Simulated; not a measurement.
Consider PbO$_{2}$.

The calculation's input:

```
crystal:
  lattice:
    - [5.0820153149, 0.0, 0.0]
    - [0.0, 5.0820153149, 0.0]
    - [0.0, 0.0, 3.4428066694]
  atoms:
    - { symbol: Pb, position: [0.0, 0.0, 0.0] }
    - { symbol: Pb, position: [0.5, 0.5, 0.5] }
    - { symbol: O, position: [0.3079753846, 0.3079753846, 0.0] }
    - { symbol: O, position: [0.1920246154, 0.8079753846, 0.5] }
    - { symbol: O, position: [0.6920246154, 0.6920246154, 0.0] }
    - { symbol: O, position: [0.8079753846, 0.1920246154, 0.5] }
basis:
  ecutwfc: 420
kpoints:
  mp_grid: { grid: [8, 8, 10] }
hamiltonian:
  xc: pbesol
scf:
  occupations: { method: gaussian, width: 0.1 }
output:
  forces: true
  stress: true
  eigenvalues: true
  write_density: true
  write_potential: true
  elf: true
  volumetric_format: npy
relax:
  adjacent_minimum: "off"
  f_tol: 0.005
  max_steps: 50
  cell: { stress_tol: 0.05 }
```

Launched as:

```sh
dft run input.yaml --threads 2 --pin off --max-ram 5120MiB --backend cpu --events-out ev --progress --plain --runs-dir out
```

Below, planes, directions and counts refer to the conventional cell (a = 5.00 Å, b = 5.00 Å, c = 3.41 Å, α = 90.00°, β = 90.00°, γ = 90.00°).

The fields are those of the relaxed geometry.

Space group P4₂/mnm.

Method: DFT PBEsol, scalar-relativistic, plane waves, PAW.

> Predict the valence pseudo-density and electron localisation function between the atoms.

Pb–O (2.18 Å): ρ at the midpoint is about 0.62 e/Å³; the ELF peaks at about 0.80 in the valence shell of O, 0.6 Å from its nucleus, and drops to about 0.25 between the two atoms.

> Does the calculation make it a metal, or give it a gap?

It has no gap at the Fermi level in this calculation.

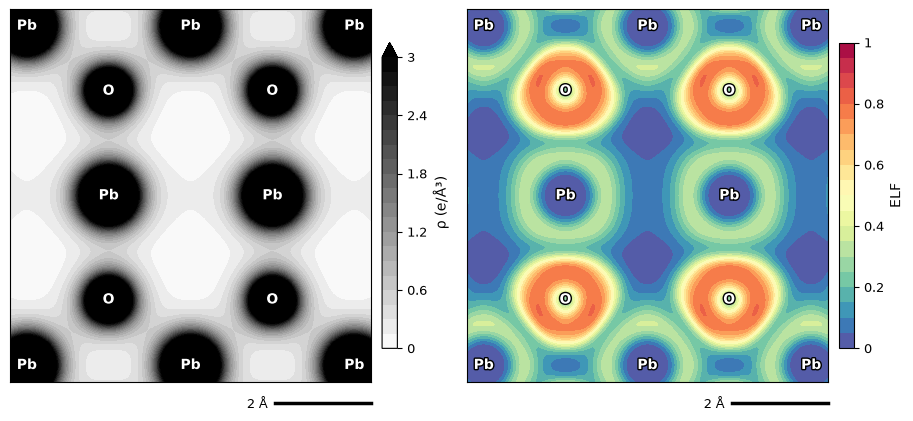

Computed valence pseudo-density and electron localisation function on the (110) plane of the conventional cell, in this order. 

Run time: the PBEsol cell relaxation behind this (6 atoms in its input) took 47 s (wall time) on 2 threads of Intel Xeon Platinum 8488C (Sapphire Rapids), with a peak memory of 0.56 GiB. The host was shared, so the time is rough. The program was a development build.
